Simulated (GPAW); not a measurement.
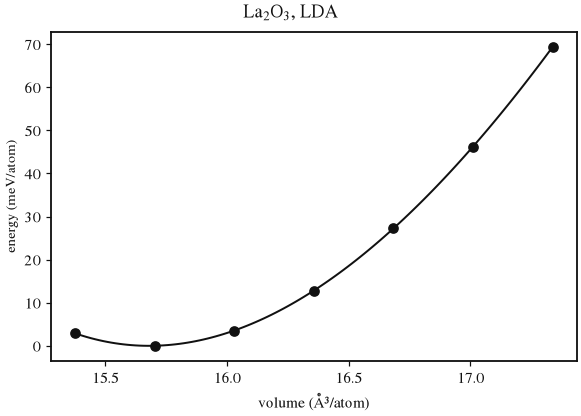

The picture above shows the energy against volume for La₂O₃, space group P-3m1 (No. 164).

Structure:
```
CELL_PARAMETERS angstrom
3.93078 0.00000 0.00000
-1.96539 3.40415 0.00000
0.00000 0.00000 6.11195
ATOMIC_POSITIONS crystal
La 0.33333 0.66667 0.24624
La 0.66667 0.33333 0.75376
O 0.00000 0.00000 0.00000
O 0.33333 0.66667 0.64589
O 0.66667 0.33333 0.35411
```

Method: PAW DFT in plane waves, on a grid or in atomic orbitals, no spin polarisation; energies at scaled volumes of the given cell, shape and fractions fixed, counted from the fit's minimum, third-order Birch-Murnaghan fit (GPAW 26.7.0). Level: LDA.

- k mesh: 5×5×3
- occupations: Fermi–Dirac
- smearing width: 0.05 eV
- potentials: GPAW PAW data sets (gpaw data 1.2.1)
- wave cutoff: 800 eV
- program settings: basis pw

This calculation gives: equilibrium volume 15.68 Å³/atom and bulk modulus 152 GPa.

Now the level changes from LDA to PBE. Predict the effect.

The equilibrium volume rises from 15.68 to 16.64 Å³/atom (+6.1 %) and the bulk modulus falls from 152 to 129 GPa (−15 %). As usual, the local density approximation binds more tightly than this gradient-corrected functional.

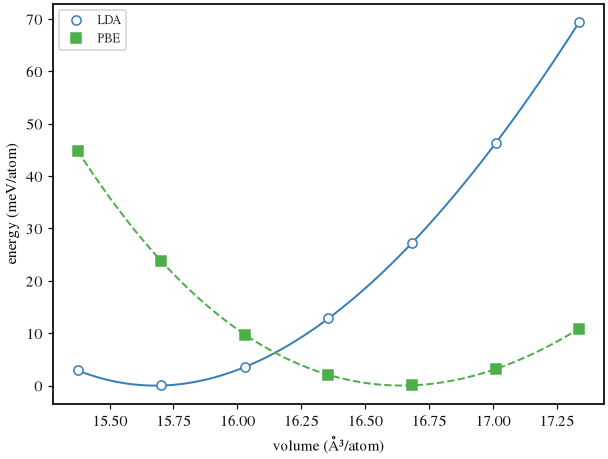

The two results together.

For both, limits of the calculation: compensation charges of f shells cut short; the atomic fractions, and in a volume scan the shape, are frozen while scaling, which makes layered, chain and framework solids too stiff.

V0 and the bulk modulus come from third-order Birch–Murnaghan fits.

Wall-clock times with 5 atoms in the input: PBE equation of state, 5 min on one thread of Arm Neoverse V2; LDA equation of state, 6.5 min on one thread of Intel Xeon Platinum 8488C (Sapphire Rapids). The times give a sense of scale, and aren't a controlled comparison. The hosts were shared, so the times are rough.
